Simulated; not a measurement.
Structure data:

```xyz
2
Lattice="2.8906 0.0000 0.0000 0.0000 2.8906 0.0000 0.0000 0.0000 2.8906" Properties=species:S:1:pos:R:3 pbc="T T T"
Mo    0.0000    0.0000    0.0000
Mo    1.4453    1.4453    1.4453
```

Q: Before looking at a picture, describe the arrangement of atoms.

A: The element is molybdenum. It is body-centred cubic, space group Im-3m (No. 229). The arrangement is known as body-centred cubic (W type). The cell holds two atoms. Mo sits among eight Mo in a cubic arrangement at 2.50 Å. Not all metal-metal contacts are counted. The bonds build a three-dimensional framework.

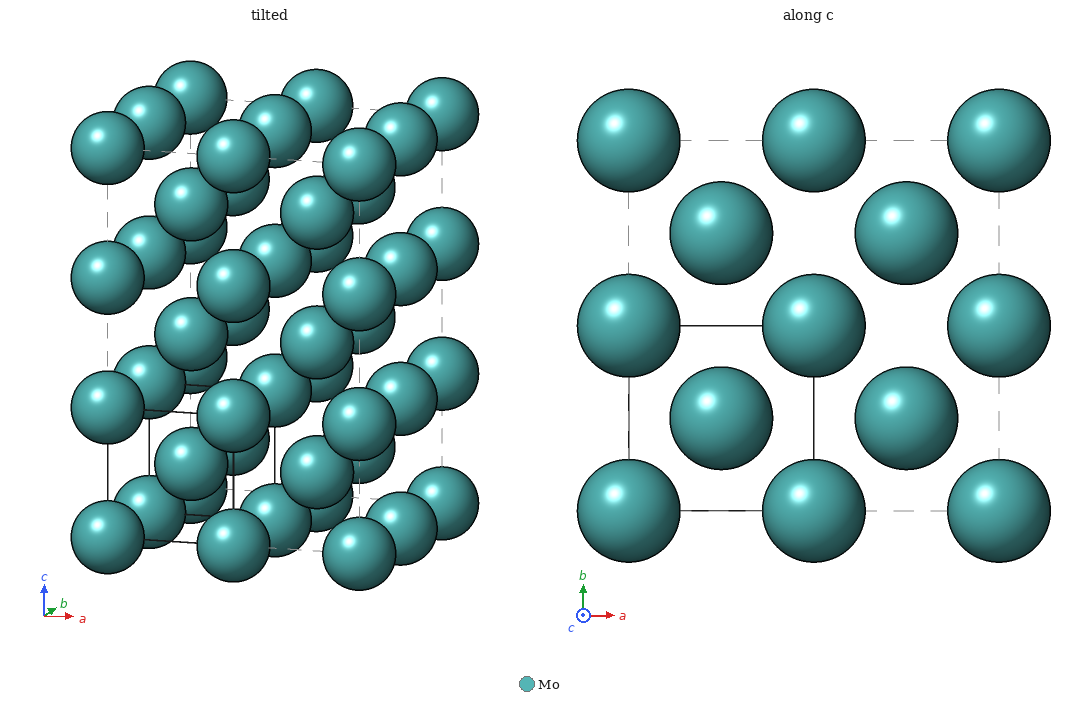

Crystal structure, spheres-only style, seen slightly off an axis and along the c axis. Solid lines give the conventional unit cell, repeated here 2×2×3 times. Colours: molybdenum teal.

Its origin is a structure as deposited in the Crystallography Open Database. The cell was then strained or its atoms displaced on purpose. It was run through an electronic-structure code as a DFT input.

At this level of theory the cell isn't at rest (compressed, at 101 GPa), so its distances can differ from those at equilibrium, the more so the softer the solid.

Timing: the LDA single point behind this took 7.5 s of wall time on one thread of Intel Xeon at 2.7 GHz, with a peak memory of 0.37 GiB. Launch command: `dft run input.yaml --threads 1 --pin off --max-ram 2560MiB --backend cpu --events-out ev --progress --plain --runs-dir out`. The host was shared, and the program was a development build.
